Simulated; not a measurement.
A structure file:

```cif
data_structure
_symmetry_space_group_name_H-M 'P 1'
_symmetry_Int_Tables_number 1
_cell_length_a 5.6664
_cell_length_b 5.6947
_cell_length_c 5.6664
_cell_angle_alpha 90.000
_cell_angle_beta 90.000
_cell_angle_gamma 90.000
_cell_volume 182.85
loop_
_atom_site_label
_atom_site_type_symbol
_atom_site_fract_x
_atom_site_fract_y
_atom_site_fract_z
_atom_site_occupancy
As1 As 0.25000 0.25000 0.25000 1
Ga1 Ga 0.00000 0.00000 0.00000 1
As2 As 0.75000 0.25000 0.75000 1
As3 As 0.75000 0.75000 0.25000 1
As4 As 0.25000 0.75000 0.75000 1
Ga2 Ga 0.50000 0.00000 0.50000 1
Ga3 Ga 0.50000 0.50000 0.00000 1
Ga4 Ga 0.00000 0.50000 0.50000 1
```

Describe what this structure looks like.

Answer. The structure is one of GaAs. Strictly the space group is I-4m2 (No. 119, within 0.01 Å). It is a distorted form of a face-centred cubic structure, space group F-43m (No. 216) within 0.25 Å: zinc blende (sphalerite type). The cell comprises 4 formula units: 4 Ga, 4 As. Each As atom has four Ga in a tetrahedral arrangement at 2.46 Å around it. Each Ga atom is coordinated by four As in a tetrahedral arrangement at 2.46 Å. The bonds build a three-dimensional framework.

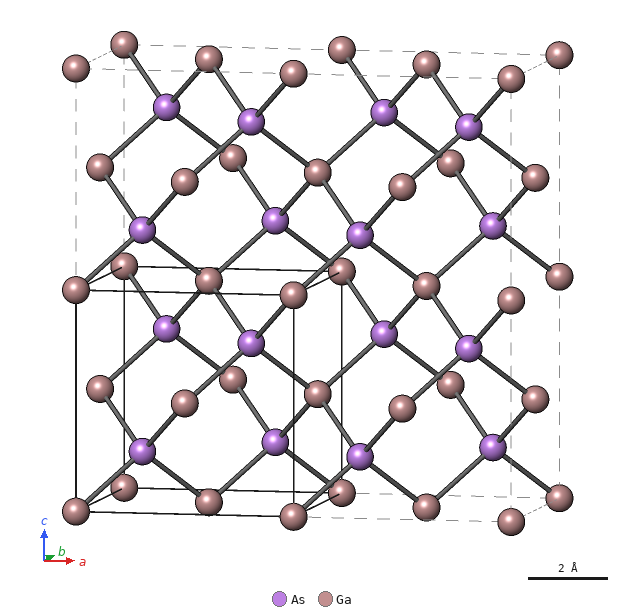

Ball-and-stick drawing of the structure, looking slightly off an axis. The structure is repeated 2×1×2 times; solid lines mark one drawn cell (a repeat of the simulation cell).

The structure comes from a structure as deposited in the Crystallography Open Database. The cell was then strained or its atoms displaced on purpose. It was run through an electronic-structure code as a DFT input.

Time and hardware: the r2SCAN single point behind this (2 atoms in its input) needed 11 s on one thread of Arm Neoverse V1, with a peak memory of 0.47 GiB. Command: `dft run input.yaml --threads 1 --pin off --max-ram 2560MiB --backend cpu --events-out ev --progress --plain --runs-dir out`. The host was shared with other jobs. The program was a development build.
